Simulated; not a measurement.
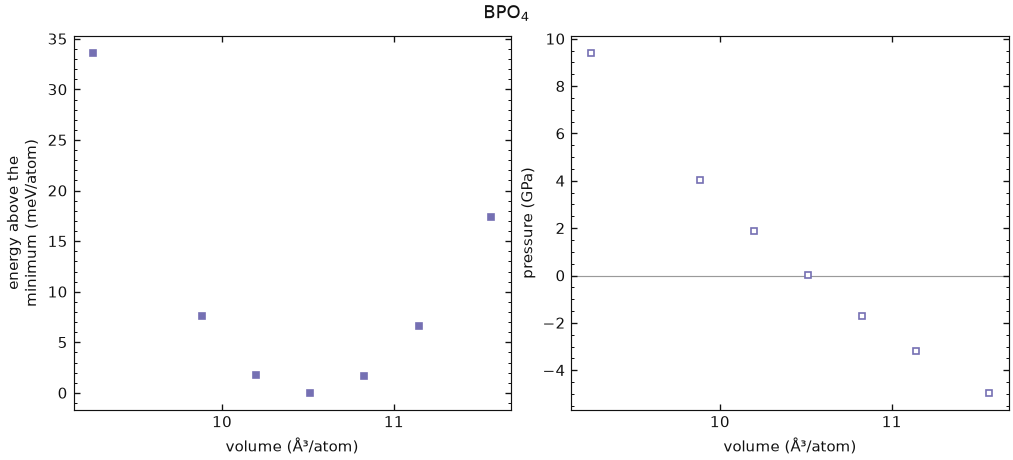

The plot gives the computed energy above the minimum and pressure against volume for BPO₄, space group I-4 (No. 82).

Starting cell:
```
CELL_PARAMETERS angstrom
-2.17601 2.17601 3.33021
2.17601 -2.17601 3.33021
2.17601 2.17601 -3.33021
ATOMIC_POSITIONS crystal
B 0.75000 0.25000 0.50000
P 0.00000 0.00000 0.00000
O 0.38550 0.26552 0.39715
O 0.73448 0.13164 0.11999
O 0.86836 0.98835 0.60285
O 0.01165 0.61450 0.88001
```

Calculation: third-order Birch-Murnaghan fit to density functional energies at scaled volumes of the given relaxed cell, shape and atoms relaxed at each volume (as far as symmetry leaves them free); energies count from the fitted minimum; plane waves with PAW datasets, Γ-centred k mesh. Level: r2SCAN, no spin polarisation.

wave cutoff 500 eV; k mesh 8×8×8; occupations Gaussian; smearing width 0.02 eV.

The point at volume 9.566 Å³/atom is left out of the plot. What does the calculation give there?

```csv
volume (Å³/atom),energy above the minimum (meV/atom),pressure (GPa)
9.566,18.0,6.52
```

Wall times with 6 atoms in the input, where recorded: r2SCAN cell relaxation, 68 s; r2SCAN fixed-volume relaxation (7 runs), 95 s to 1.9 min each. They ran on 2 threads of Arm Neoverse V2. This isn't a like-for-like benchmark. The hosts were shared with other jobs. The program was a development build.
